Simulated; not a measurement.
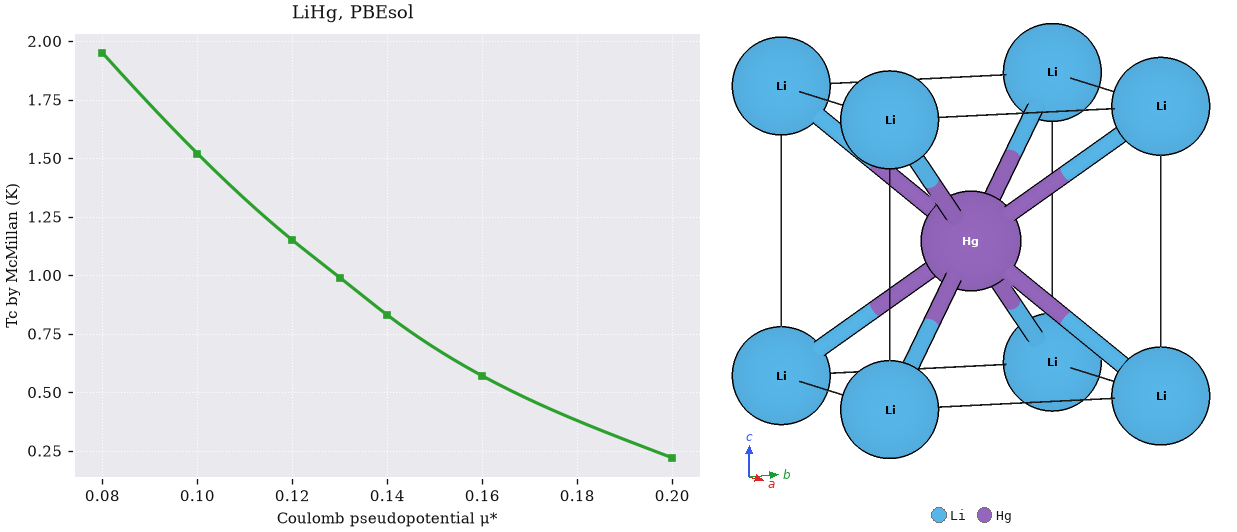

The picture above shows the Tc by McMillan against Coulomb pseudopotential μ* for LiHg, space group Pm-3m (No. 221). The cell is drawn beside the plot.

Starting cell:
```
CELL_PARAMETERS angstrom
3.25121 0.00000 0.00000
0.00000 3.25121 0.00000
0.00000 0.00000 3.25121
ATOMIC_POSITIONS crystal
Li 0.00000 0.00000 0.00000
Hg 0.50000 0.50000 0.50000
```

How it was computed, with an electronic-structure code: plane-wave density functional theory, PAW datasets, Methfessel-Paxton smearing 0.2 eV: electron-phonon coupling from a displaced supercell and closed forms of the transition temperature against the Coulomb pseudopotential; spin fluctuations left out. Level: PBEsol, no spin polarisation.

PAW set soft_2; wave cutoff 420 eV; k mesh 10×10×10; supercell (2, 2, 2); fine mesh 20×20×20.

> What does the Tc by McMillan do across the range?

It falls from 1.95 K at Coulomb pseudopotential μ* 0.08 to 0.22 K at 0.20.

> What does the calculation give for the electron-phonon coupling λ?

0.537.

> What does the calculation give for the logarithmic mean phonon energy?

8.23 meV.

> What does the calculation give for the density of states at the Fermi level, per spin,?

0.295 1/eV/cell.

Keep in mind: no spin-orbit coupling, which matters for these elements; not converged in the fine mesh; small supercell, couplings not converged in it.

Time and hardware: the PBEsol phonon run behind this took 30 s (wall time) on 8 threads of Intel Xeon at 2.7 GHz, with a peak memory of 2 GiB. The command was `dft run input.yaml --threads 8 --pin off --max-ram 15360MiB --backend cpu --events-out ev --progress --plain --runs-dir out`. The host was shared, and the program was a development build.
